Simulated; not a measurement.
## Geometry relaxation of ZrO2 (part 1 of 2)

- system: ZrO2 (P1, 3 atoms in the cell)
- method: DFT PBE, scalar-relativistic, plane waves, PAW, no spin polarisation

The structure derives from an entry of the Crystallography Open Database. It belongs to a series of runs on one base structure; here: cell sheared at random, sigma 0.06, atoms nudged by 0.01 A; relaxed back. Figures and captions count atoms from 1; the log counts them from 0 in places.

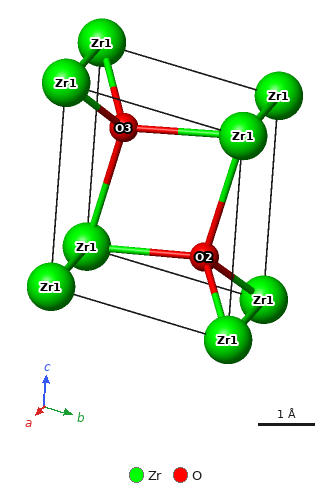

*The structure as given in the input (ball-and-stick view of the reduced cell, seen slightly off an axis; atoms are numbered from 1 in the order of the input).*

## The input
```yaml
crystal:
  lattice:
    - [0.0466974031, 2.1348379571, 2.3490824065]
    - [2.8888598912, -0.2752121989, 2.6709920084]
    - [2.706954037, 2.2748417048, -0.0933063446]
  atoms:
    - { symbol: Zr, position: [-0.0025248445, 0.004479845, -0.0034006586] }
    - { symbol: O, position: [0.2506749905, 0.2442418306, 0.2536544726] }
    - { symbol: O, position: [0.751849854, 0.7512783244, 0.749746186] }
basis:
  ecutwfc: 420
kpoints:
  mp_grid: { grid: [8, 8, 8] }
hamiltonian:
  xc: pbe
scf:
  occupations: { method: gaussian, width: 0.05 }
output:
  forces: true
  stress: true
  eigenvalues: true
relax:
  adjacent_minimum: "off"
  f_tol: 0.01
  max_steps: 80
  cell: { stress_tol: 0.1 }
```

Launched with:
```bash
dft run input.yaml --threads 1 --pin off --max-ram 2560MiB --backend cpu --events-out ev --progress --plain --runs-dir out
```

## What the program printed
```
Engine: dft, aarch64-unknown-linux-gnu
Pseudopotentials: kind: paw
Pseudopotential: Zr, paw, valence charge 12, recommended cutoff 420 eV (normal), Zr.paw
Pseudopotential: O, paw, valence charge 6, recommended cutoff 420 eV (normal), O.paw
Functional definition: PBE
  parameter kappa = 0.804
  parameter beta = 0.06672455060314922
  exchange = pbe_x(kappa = kappa, mu = beta*pi^2/3)
  correlation = pbe_c(beta = beta)
Crystal: 3 atoms, lattice volume = 32.916 Å³
Basis set: ecut = 420 eV, 645 PW (Γ), exchange–correlation on 48×54×48 points (8 copies of the dense FFT grid, shifted against one another)
Bands: 16, of which v1, the nominal top of the filled ones, is band 12 counted from 1 (11 counted from 0)
Symmetry: 1 space group operations
Space group: P1 (ITA 1), of the structure as read, at distance tolerance 3.2e-5 Å
k-points: 260 of 512 (time reversal used)
Non-local potential: Zr, projectors of the file, l = 0: 3, l = 1: 2, l = 2: 2, l = 3: 2
Non-local potential: O, projectors of the file, l = 0: 2, l = 1: 2, l = 2: 1
PAW form: soft (Blöchl's): semilocal exchange-correlation on the pseudo side does not see the compensation charge
PAW one-centre angular grid: Zr, 590 points (default); XC on 64 Gauss nodes
PAW one-centre angular grid: O, 110 points (default); XC on 64 Gauss nodes
Initial density: superposition of atomic densities (neutral atoms: chi_scale 0, normalization atom), corrected by the library's trained network
Initial wavefunctions: pseudopotential atomic-orbital guess
Functional: x = pbe(κ = 0.804, μ = 0.2195149727645171), c = pbe(β = 0.06672455060314922)
SCF iter   1: F=—  HF=-5322.861954 eV  |F-HF|=—  |Δ(HF+E_count)|=         —  Δρ=3.50e-3  dr2=1.86e-3  ethr=1.77e-3  ⟨swp⟩=5.7  Hψ=19958  notcnv=0
preconditioner: auto → none  [insulator: Δε(μ)=1.438 eV  Ē_g=16.990 eV  σ=0.050 eV  W_gap=1.00  n_scr=12 (ndim 8)  ℏωp=30.4 eV  f_vac=0.020  D(μ)=0.00/eV (n_scr^D=0)  ε∞_Penn≈4.2]
SCF iter   2: F=—  HF=-5322.861853 eV  |F-HF|=—  |Δ(HF+E_count)|=   1.01e-4  Δρ=1.96e-3  dr2=7.89e-4  ethr=7.73e-6  ⟨swp⟩=2.1  Hψ=9085  notcnv=0
SCF iter   3: F=—  HF=-5322.861828 eV  |F-HF|=—  |Δ(HF+E_count)|=   2.50e-5  Δρ=1.07e-3  dr2=1.68e-4  ethr=3.29e-6  ⟨swp⟩=2.0  Hψ=6085  notcnv=0
SCF iter   4: F=—  HF=-5322.861873 eV  |F-HF|=—  |Δ(HF+E_count)|=   4.56e-5  Δρ=4.70e-4  dr2=3.19e-5  ethr=7.00e-7  ⟨swp⟩=2.3  Hψ=6015  notcnv=0
SCF iter   5: F=—  HF=-5322.861860 eV  |F-HF|=—  |Δ(HF+E_count)|=   1.35e-5  Δρ=1.26e-4  dr2=2.58e-6  ethr=1.33e-7  ⟨swp⟩=2.5  Hψ=6861  notcnv=0
SCF iter   6: F=—  HF=-5322.861861 eV  |F-HF|=—  |Δ(HF+E_count)|=   1.17e-6  Δρ=3.58e-5  dr2=2.02e-7  ethr=1.08e-8  ⟨swp⟩=2.2  Hψ=6019  notcnv=0
SCF iter   7: F=-5322.861861 eV  HF=-5322.861861 eV  |F-HF|=5.35e-9  |Δ(HF+E_count)|=   1.38e-7  Δρ=6.92e-6  dr2=5.19e-9  ethr=4.17e-10  ⟨swp⟩=4.9  Hψ=17859  notcnv=0
SCF 1 converged in 7 iterations: F = -5322.861861 eV  dr2 = 5.19e-9
  greatest PAW one-centre occupation: 0.995 electrons in one spin orbital (limit 2), on the Zr atom at site 0 (counted from 0), in its partial waves of l = 0
relax step   1: F+E_penalty+E_count = -5322.86186107 eV  Δ(F+E_penalty+E_count) = +0.000e0 eV  max|allowed force component| = 6.212e-1 eV/Å  Δτ_max = 0.0000 Å  P = +12.772 GPa  Ω = 32.916 Å³  (7 SCF iters, dr2 threshold 1.00e-7 eV, accepted)
Crystal: 3 atoms, lattice volume = 33.698 Å³
Basis set: ecut = 420 eV, 665 PW (Γ), exchange–correlation on 48×54×48 points (8 copies of the dense FFT grid, shifted against one another)
Initial density: handed on by an earlier stage of this run
Initial wavefunctions: those handed on with the density
iter 1 solved again at ethr=4.44e-5 eV; its pass at ethr=3.10e-3 eV (dr2=1.07e-2 eV) is discarded
SCF iter   1: F=—  HF=-5323.412345 eV  |F-HF|=—  |Δ(HF+E_count)|=         —  Δρ=6.84e-3  dr2=1.09e-2  ethr=4.44e-5  ⟨swp⟩=1.0  Hψ=31400  notcnv=0
preconditioner: auto → none  [insulator: Δε(μ)=2.395 eV  Ē_g=16.979 eV  σ=0.050 eV  W_gap=1.00  n_scr=12 (ndim 8)  ℏωp=30.0 eV  f_vac=0.030  D(μ)=0.00/eV (n_scr^D=0)  ε∞_Penn≈4.1]
SCF iter   2: F=—  HF=-5323.409814 eV  |F-HF|=—  |Δ(HF+E_count)|=   2.53e-3  Δρ=2.75e-3  dr2=9.33e-4  ethr=4.44e-5  ⟨swp⟩=2.1  Hψ=6885  notcnv=0
SCF iter   3: F=—  HF=-5323.410195 eV  |F-HF|=—  |Δ(HF+E_count)|=   3.81e-4  Δρ=7.71e-4  dr2=6.48e-5  ethr=3.89e-6  ⟨swp⟩=2.8  Hψ=7728  notcnv=0
SCF iter   4: F=—  HF=-5323.410262 eV  |F-HF|=—  |Δ(HF+E_count)|=   6.74e-5  Δρ=5.47e-4  dr2=9.31e-5  ethr=2.70e-7  ⟨swp⟩=2.0  Hψ=6258  notcnv=0
SCF iter   5: F=—  HF=-5323.410243 eV  |F-HF|=—  |Δ(HF+E_count)|=   1.95e-5  Δρ=8.65e-5  dr2=2.06e-6  ethr=2.70e-7  ⟨swp⟩=2.0  Hψ=6005  notcnv=0
SCF iter   6: F=—  HF=-5323.410243 eV  |F-HF|=—  |Δ(HF+E_count)|=   3.78e-7  Δρ=7.42e-5  dr2=1.65e-6  ethr=1.25e-9  ⟨swp⟩=6.0  Hψ=20092  notcnv=0
SCF iter   7: F=-5323.410243 eV  HF=-5323.410243 eV  |F-HF|=4.61e-9  |Δ(HF+E_count)|=   3.55e-7  Δρ=7.56e-6  dr2=1.09e-8  ethr=1.25e-9  ⟨swp⟩=3.0  Hψ=15576  notcnv=0
SCF 2 converged in 7 iterations: F = -5323.410243 eV  dr2 = 1.09e-8
relax step   2: F+E_penalty+E_count = -5323.41024277 eV  Δ(F+E_penalty+E_count) = -5.484e-1 eV  max|allowed force component| = 4.310e-1 eV/Å  Δτ_max = 0.0185 Å  P = +3.392 GPa  Ω = 33.698 Å³  energy of the carried Pulay correction = -3.438e-3 eV  (7 SCF iters, dr2 threshold 3.00e-7 eV, accepted)
Crystal: 3 atoms, lattice volume = 33.446 Å³
Basis set: ecut = 420 eV, 649 PW (Γ), exchange–correlation on 48×54×48 points (8 copies of the dense FFT grid, shifted against one another)
iter 1 solved again at ethr=5.73e-5 eV; its pass at ethr=3.10e-3 eV (dr2=1.38e-2 eV) is discarded
SCF iter   1: F=—  HF=-5323.687244 eV  |F-HF|=—  |Δ(HF+E_count)|=         —  Δρ=7.58e-3  dr2=1.42e-2  ethr=5.73e-5  ⟨swp⟩=1.0  Hψ=31451  notcnv=0
preconditioner: auto → none  [insulator: Δε(μ)=3.198 eV  Ē_g=17.116 eV  σ=0.050 eV  W_gap=1.00  n_scr=14 (ndim 8)  ℏωp=30.1 eV  f_vac=0.022  D(μ)=0.00/eV (n_scr^D=0)  ε∞_Penn≈4.1]
SCF iter   2: F=—  HF=-5323.684237 eV  |F-HF|=—  |Δ(HF+E_count)|=   3.01e-3  Δρ=3.64e-3  dr2=2.20e-3  ethr=5.73e-5  ⟨swp⟩=2.0  Hψ=6760  notcnv=0
SCF iter   3: F=—  HF=-5323.684576 eV  |F-HF|=—  |Δ(HF+E_count)|=   3.40e-4  Δρ=2.29e-3  dr2=1.34e-3  ethr=9.18e-6  ⟨swp⟩=2.0  Hψ=6545  notcnv=0
SCF iter   4: F=—  HF=-5323.684387 eV  |F-HF|=—  |Δ(HF+E_count)|=   1.90e-4  Δρ=6.28e-4  dr2=4.95e-5  ethr=5.57e-6  ⟨swp⟩=2.0  Hψ=5728  notcnv=0
SCF iter   5: F=—  HF=-5323.684418 eV  |F-HF|=—  |Δ(HF+E_count)|=   3.17e-5  Δρ=2.31e-4  dr2=1.53e-5  ethr=2.06e-7  ⟨swp⟩=2.0  Hψ=5823  notcnv=0
SCF iter   6: F=—  HF=-5323.684416 eV  |F-HF|=—  |Δ(HF+E_count)|=   2.27e-6  Δρ=7.20e-5  dr2=7.94e-7  ethr=6.37e-8  ⟨swp⟩=2.0  Hψ=5535  notcnv=0
SCF iter   7: F=-5323.684416 eV  HF=-5323.684416 eV  |F-HF|=1.15e-8  |Δ(HF+E_count)|=   2.67e-7  Δρ=1.33e-5  dr2=2.42e-8  ethr=1.25e-9  ⟨swp⟩=5.0  Hψ=18253  notcnv=0
SCF 3 converged in 7 iterations: F = -5323.684416 eV  dr2 = 2.42e-8
relax step   3: F+E_penalty+E_count = -5323.68441629 eV  Δ(F+E_penalty+E_count) = -2.742e-1 eV  max|allowed force component| = 1.117e-1 eV/Å  Δτ_max = 0.0222 Å  P = +1.173 GPa  Ω = 33.446 Å³  energy of the carried Pulay correction = -2.339e-3 eV  (7 SCF iters, dr2 threshold 3.00e-7 eV, accepted)
Crystal: 3 atoms, lattice volume = 33.292 Å³
Basis set: ecut = 420 eV, 643 PW (Γ), exchange–correlation on 48×54×48 points (8 copies of the dense FFT grid, shifted against one another)
iter 1 solved again at ethr=7.27e-5 eV; its pass at ethr=3.10e-3 eV (dr2=1.74e-2 eV) is discarded
SCF iter   1: F=—  HF=-5323.767923 eV  |F-HF|=—  |Δ(HF+E_count)|=         —  Δρ=8.14e-3  dr2=1.81e-2  ethr=7.27e-5  ⟨swp⟩=1.0  Hψ=30890  notcnv=0
preconditioner: auto → none  [insulator: Δε(μ)=3.256 eV  Ē_g=17.179 eV  σ=0.050 eV  W_gap=1.00  n_scr=14 (ndim 8)  ℏωp=30.2 eV  f_vac=0.022  D(μ)=0.00/eV (n_scr^D=0)  ε∞_Penn≈4.1]
SCF iter   2: F=—  HF=-5323.763489 eV  |F-HF|=—  |Δ(HF+E_count)|=   4.43e-3  Δρ=3.46e-3  dr2=2.30e-3  ethr=7.27e-5  ⟨swp⟩=2.0  Hψ=6730  notcnv=0
SCF iter   3: F=—  HF=-5323.763946 eV  |F-HF|=—  |Δ(HF+E_count)|=   4.57e-4  Δρ=2.23e-3  dr2=1.42e-3  ethr=9.60e-6  ⟨swp⟩=2.0  Hψ=6254  notcnv=0
SCF iter   4: F=—  HF=-5323.763685 eV  |F-HF|=—  |Δ(HF+E_count)|=   2.61e-4  Δρ=7.06e-4  dr2=9.42e-5  ethr=5.90e-6  ⟨swp⟩=2.0  Hψ=5773  notcnv=0
SCF iter   5: F=—  HF=-5323.763683 eV  |F-HF|=—  |Δ(HF+E_count)|=   2.06e-6  Δρ=3.10e-4  dr2=2.56e-5  ethr=3.92e-7  ⟨swp⟩=2.0  Hψ=5708  notcnv=0
SCF iter   6: F=—  HF=-5323.763679 eV  |F-HF|=—  |Δ(HF+E_count)|=   3.59e-6  Δρ=9.09e-5  dr2=7.77e-7  ethr=1.07e-7  ⟨swp⟩=2.0  Hψ=5531  notcnv=0
SCF iter   7: F=-5323.763679 eV  HF=-5323.763679 eV  |F-HF|=7.71e-9  |Δ(HF+E_count)|=   3.57e-7  Δρ=1.41e-5  dr2=2.10e-8  ethr=1.25e-9  ⟨swp⟩=5.0  Hψ=18648  notcnv=0
SCF 4 converged in 7 iterations: F = -5323.763679 eV  dr2 = 2.10e-8
relax step   4: F+E_penalty+E_count = -5323.76367933 eV  Δ(F+E_penalty+E_count) = -7.926e-2 eV  max|allowed force component| = 4.548e-2 eV/Å  Δτ_max = 0.0186 Å  P = -0.095 GPa  Ω = 33.292 Å³  energy of the carried Pulay correction = -1.666e-3 eV  (7 SCF iters, dr2 threshold 3.00e-7 eV, accepted)
Crystal: 3 atoms, lattice volume = 33.260 Å³
Basis set: ecut = 420 eV, 637 PW (Γ), exchange–correlation on 48×54×48 points (8 copies of the dense FFT grid, shifted against one another)
iter 1 solved again at ethr=1.45e-6 eV; its pass at ethr=3.10e-3 eV (dr2=3.48e-4 eV) is discarded
SCF iter   1: F=—  HF=-5323.765251 eV  |F-HF|=—  |Δ(HF+E_count)|=         —  Δρ=1.30e-3  dr2=3.47e-4  ethr=1.45e-6  ⟨swp⟩=2.0  Hψ=30501  notcnv=0
preconditioner: auto → none  [insulator: Δε(μ)=3.253 eV  Ē_g=17.184 eV  σ=0.050 eV  W_gap=1.00  n_scr=14 (ndim 8)  ℏωp=30.2 eV  f_vac=0.025  D(μ)=0.00/eV (n_scr^D=0)  ε∞_Penn≈4.1]
SCF iter   2: F=—  HF=-5323.765191 eV  |F-HF|=—  |Δ(HF+E_count)|=   6.03e-5  Δρ=5.70e-4  dr2=4.92e-5  ethr=1.45e-6  ⟨swp⟩=2.6  Hψ=6642  notcnv=0
SCF iter   3: F=—  HF=-5323.765173 eV  |F-HF|=—  |Δ(HF+E_count)|=   1.82e-5  Δρ=3.18e-4  dr2=2.69e-5  ethr=2.05e-7  ⟨swp⟩=2.0  Hψ=6097  notcnv=0
SCF iter   4: F=—  HF=-5323.765168 eV  |F-HF|=—  |Δ(HF+E_count)|=   4.47e-6  Δρ=1.07e-4  dr2=2.16e-6  ethr=1.12e-7  ⟨swp⟩=2.0  Hψ=5846  notcnv=0
SCF iter   5: F=-5323.765169 eV  HF=-5323.765169 eV  |F-HF|=1.32e-7  |Δ(HF+E_count)|=   2.97e-7  Δρ=3.29e-5  dr2=2.37e-7  ethr=1.25e-9  ⟨swp⟩=3.0  Hψ=16647  notcnv=0
SCF 5 converged in 5 iterations: F = -5323.765169 eV  dr2 = 2.37e-7
relax step   5: F+E_penalty+E_count = -5323.76516864 eV  Δ(F+E_penalty+E_count) = -1.489e-3 eV  max|allowed force component| = 2.267e-3 eV/Å  Δτ_max = 0.0083 Å  P = -0.025 GPa  Ω = 33.260 Å³  energy of the carried Pulay correction = -1.525e-3 eV  (5 SCF iters, dr2 threshold 3.00e-7 eV, accepted)
Basis set: ecut = 420 eV, 637 PW (Γ), exchange–correlation on 48×50×50 points (8 copies of the dense FFT grid, shifted against one another)
Initial wavefunctions: pseudopotential atomic-orbital guess (no wavefunctions were taken with the density)
iter 1 solved again at ethr=1.11e-6 eV; its pass at ethr=3.10e-3 eV (dr2=2.67e-4 eV) is discarded
SCF iter   1: F=—  HF=-5323.812047 eV  |F-HF|=—  |Δ(HF+E_count)|=         —  Δρ=2.23e-3  dr2=2.64e-4  ethr=1.11e-6  ⟨swp⟩=2.8  Hψ=29025  notcnv=0
preconditioner: auto → none  [insulator: Δε(μ)=3.259 eV  Ē_g=17.185 eV  σ=0.050 eV  W_gap=1.00  n_scr=14 (ndim 8)  ℏωp=30.2 eV  f_vac=0.025  D(μ)=0.00/eV (n_scr^D=0)  ε∞_Penn≈4.1]
SCF iter   2: F=—  HF=-5323.812535 eV  |F-HF|=—  |Δ(HF+E_count)|=   4.88e-4  Δρ=1.08e-3  dr2=1.05e-4  ethr=1.10e-6  ⟨swp⟩=2.0  Hψ=6236  notcnv=0
SCF iter   3: F=—  HF=-5323.812673 eV  |F-HF|=—  |Δ(HF+E_count)|=   1.38e-4  Δρ=6.10e-4  dr2=4.11e-5  ethr=4.37e-7  ⟨swp⟩=2.0  Hψ=6001  notcnv=0
SCF iter   4: F=—  HF=-5323.812774 eV  |F-HF|=—  |Δ(HF+E_count)|=   1.01e-4  Δρ=6.66e-5  dr2=3.27e-7  ethr=1.71e-7  ⟨swp⟩=2.0  Hψ=6126  notcnv=0
SCF iter   5: F=—  HF=-5323.812775 eV  |F-HF|=—  |Δ(HF+E_count)|=   1.30e-6  Δρ=3.25e-5  dr2=2.87e-7  ethr=1.36e-9  ⟨swp⟩=2.0  Hψ=6503  notcnv=0
SCF iter   6: F=—  HF=-5323.812775 eV  |F-HF|=—  |Δ(HF+E_count)|=   4.07e-8  Δρ=1.03e-5  dr2=1.61e-8  ethr=1.19e-9  ⟨swp⟩=2.0  Hψ=5543  notcnv=0
SCF iter   7: F=—  HF=-5323.812775 eV  |F-HF|=—  |Δ(HF+E_count)|=   1.21e-8  Δρ=1.47e-6  dr2=3.75e-10  ethr=6.69e-11  ⟨swp⟩=2.2  Hψ=6051  notcnv=0
SCF iter   8: F=-5323.812775 eV  HF=-5323.812775 eV  |F-HF|=1.09e-11  |Δ(HF+E_count)|=  3.73e-10  Δρ=2.43e-7  dr2=7.29e-12  ethr=1.00e-12  ⟨swp⟩=4.0  Hψ=14596  notcnv=0
SCF 6 converged in 8 iterations: F = -5323.812775 eV  dr2 = 7.29e-12
relax step   6: F+E_penalty+E_count = -5323.81277535 eV  Δ(F+E_penalty+E_count) = -4.761e-2 eV  max|allowed force component| = 6.142e-3 eV/Å  Δτ_max = 0.0000 Å  P = +1.585 GPa  Ω = 33.260 Å³  stress off target by 4.37e0 GPa  SCF on the basis re-selected at this cell (its energy is not comparable with the rows above)  (8 SCF iters)
basis re-selected at this cell: Δ(F+E_penalty+E_count) = -4.761e-2 eV, ΔP = +1.610 GPa vs the last step (what re-selecting the basis moved, of the pressure what is left beyond the Pulay correction that the steps carried, after the strain that the cell walked since its last selection, with what the two solves' SCF thresholds leave and, on support functions, any second-order correction that the steps lacked; it is no measure of the basis error at this ecutwfc). The dense FFT grid was sized anew with the basis: this SCF ran on 24×25×25 points, the steps before it on 24×27×24, so part of this shift can come from that change (see relax.cell in the input reference). This SCF's stress stands 4.37e0 GPa from its target on what of the cell is left free (relax.cell.stress_tol is 1.00e-1 GPa) and its largest allowed force component is 6.14e-3 eV/Å (relax.f_tol is 1.00e-2 eV/Å): not within both, so this SCF does not close the relaxation
Crystal: 3 atoms, lattice volume = 33.521 Å³
Basis set: ecut = 420 eV, 645 PW (Γ), exchange–correlation on 48×50×50 points (8 copies of the dense FFT grid, shifted against one another)
iter 1 solved again at ethr=5.68e-6 eV; its pass at ethr=3.10e-3 eV (dr2=1.36e-3 eV) is discarded
SCF iter   1: F=—  HF=-5323.818727 eV  |F-HF|=—  |Δ(HF+E_count)|=         —  Δρ=2.37e-3  dr2=1.26e-3  ethr=5.68e-6  ⟨swp⟩=1.5  Hψ=28980  notcnv=0
preconditioner: auto → none  [insulator: Δε(μ)=3.294 eV  Ē_g=17.128 eV  σ=0.050 eV  W_gap=1.00  n_scr=14 (ndim 8)  ℏωp=30.1 eV  f_vac=0.027  D(μ)=0.00/eV (n_scr^D=0)  ε∞_Penn≈4.1]
SCF iter   2: F=—  HF=-5323.818524 eV  |F-HF|=—  |Δ(HF+E_count)|=   2.03e-4  Δρ=1.09e-3  dr2=2.68e-4  ethr=5.23e-6  ⟨swp⟩=2.0  Hψ=5931  notcnv=0
SCF iter   3: F=—  HF=-5323.818587 eV  |F-HF|=—  |Δ(HF+E_count)|=   6.24e-5  Δρ=7.03e-4  dr2=1.33e-4  ethr=1.12e-6  ⟨swp⟩=2.0  Hψ=6072  notcnv=0
SCF iter   4: F=—  HF=-5323.818573 eV  |F-HF|=—  |Δ(HF+E_count)|=   1.39e-5  Δρ=1.65e-4  dr2=4.09e-6  ethr=5.52e-7  ⟨swp⟩=2.0  Hψ=5707  notcnv=0
SCF iter   5: F=-5323.818576 eV  HF=-5323.818576 eV  |F-HF|=4.06e-8  |Δ(HF+E_count)|=   2.83e-6  Δρ=2.44e-5  dr2=5.53e-8  ethr=1.25e-9  ⟨swp⟩=3.1  Hψ=17832  notcnv=0
SCF 7 converged in 5 iterations: F = -5323.818576 eV  dr2 = 5.53e-8
relax step   7: F+E_penalty+E_count = -5323.81857579 eV  Δ(F+E_penalty+E_count) = -5.800e-3 eV  max|allowed force component| = 2.235e-3 eV/Å  Δτ_max = 0.0093 Å  P = -0.356 GPa  Ω = 33.521 Å³  energy of the carried Pulay correction = -1.171e-3 eV  (5 SCF iters, dr2 threshold 3.00e-7 eV, accepted)
Crystal: 3 atoms, lattice volume = 33.466 Å³
iter 1 solved again at ethr=1.24e-7 eV; its pass at ethr=3.10e-3 eV (dr2=2.98e-5 eV) is discarded
SCF iter   1: F=—  HF=-5323.818899 eV  |F-HF|=—  |Δ(HF+E_count)|=         —  Δρ=3.48e-4  dr2=3.01e-5  ethr=1.24e-7  ⟨swp⟩=2.6  Hψ=26994  notcnv=0
preconditioner: auto → none  [insulator: Δε(μ)=3.318 eV  Ē_g=17.144 eV  σ=0.050 eV  W_gap=1.00  n_scr=14 (ndim 8)  ℏωp=30.1 eV  f_vac=0.025  D(μ)=0.00/eV (n_scr^D=0)  ε∞_Penn≈4.1]
SCF iter   2: F=—  HF=-5323.818944 eV  |F-HF|=—  |Δ(HF+E_count)|=   4.51e-5  Δρ=1.88e-4  dr2=9.44e-6  ethr=1.24e-7  ⟨swp⟩=2.0  Hψ=6240  notcnv=0
SCF iter   3: F=—  HF=-5323.818943 eV  |F-HF|=—  |Δ(HF+E_count)|=   1.33e-6  Δρ=8.72e-5  dr2=1.87e-6  ethr=3.93e-8  ⟨swp⟩=2.0  Hψ=5860  notcnv=0
SCF iter   4: F=—  HF=-5323.818943 eV  |F-HF|=—  |Δ(HF+E_count)|=   7.97e-8  Δρ=3.86e-5  dr2=3.39e-7  ethr=7.81e-9  ⟨swp⟩=2.0  Hψ=5158  notcnv=0
SCF iter   5: F=-5323.818943 eV  HF=-5323.818943 eV  |F-HF|=1.54e-9  |Δ(HF+E_count)|=   6.36e-8  Δρ=8.15e-6  dr2=1.43e-8  ethr=1.25e-9  ⟨swp⟩=4.0  Hψ=12962  notcnv=0
SCF 8 converged in 5 iterations: F = -5323.818943 eV  dr2 = 1.43e-8
```

Run time: the PBE cell relaxation behind this (3 atoms in its input) needed 2.9 min on one thread of Arm Neoverse V2, with a peak memory of 0.45 GiB. The host was shared, and the program was a development build.
